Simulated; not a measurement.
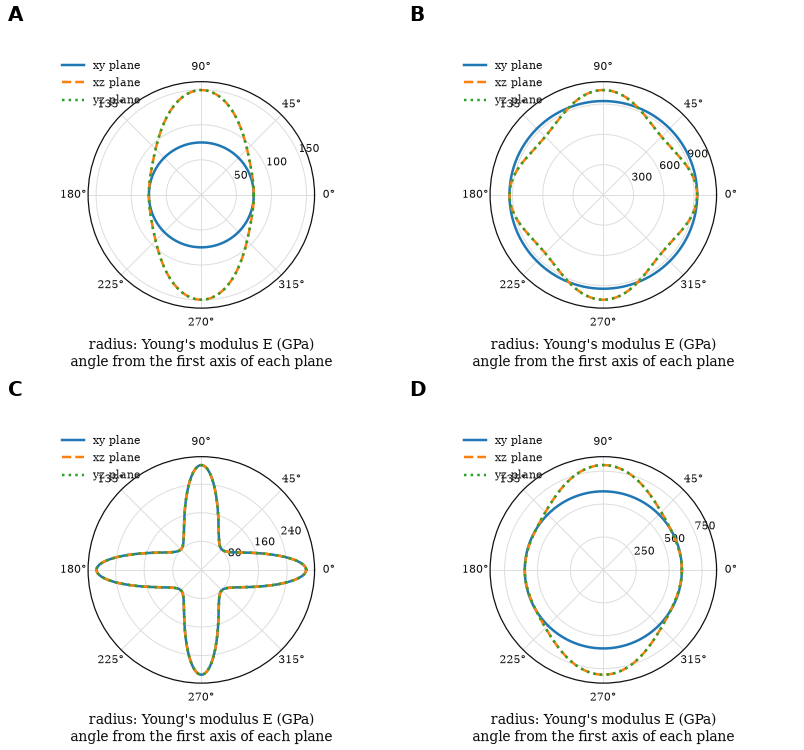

Each panel shows the Young's modulus as a function of direction in the xy, xz and yz planes for one of these solids: BN, P6_3mc (No. 186), 5.9 Å³/atom, ions relaxed; TaN, P-6m2 (No. 187), 10.7 Å³/atom, ions relaxed; Ti, P6_3/mmc (No. 194), 16.7 Å³/atom, ions relaxed; ZrS, Fm-3m (No. 225), 17.9 Å³/atom, ions relaxed.

Computed with an electronic-structure code: elastic stress-strain coefficients at zero temperature from small strains of the given cell, Voigt order xx yy zz yz xz xy, Cartesian axes of the cell vectors; plane waves with PAW datasets, Γ-centred k mesh. Level: PBE, no spin polarisation.

> Match the panels to the solids.

A is Ti (E along x, y, z: 74.8, 74.8, 150 GPa); B is BN (E along x, y, z: 931, 931, 1040 GPa); C is ZrS (E along x, y, z: 294, 294, 294 GPa); D is TaN (E along x, y, z: 597, 597, 797 GPa).

For TaN, limits of the calculation: metal sensitive to the k mesh.

For Ti, limits of the calculation: metal sensitive to the k mesh.

For ZrS, limits of the calculation: metal sensitive to the k mesh.

Cost: 4 timed runs behind this (PBE elastic-constant; inputs of 2 to 4 atoms) took 59 s to 9.8 min of wall time each, on one thread of various AMD EPYC and Intel Xeon processors. The hosts were shared, and the program was a development build.
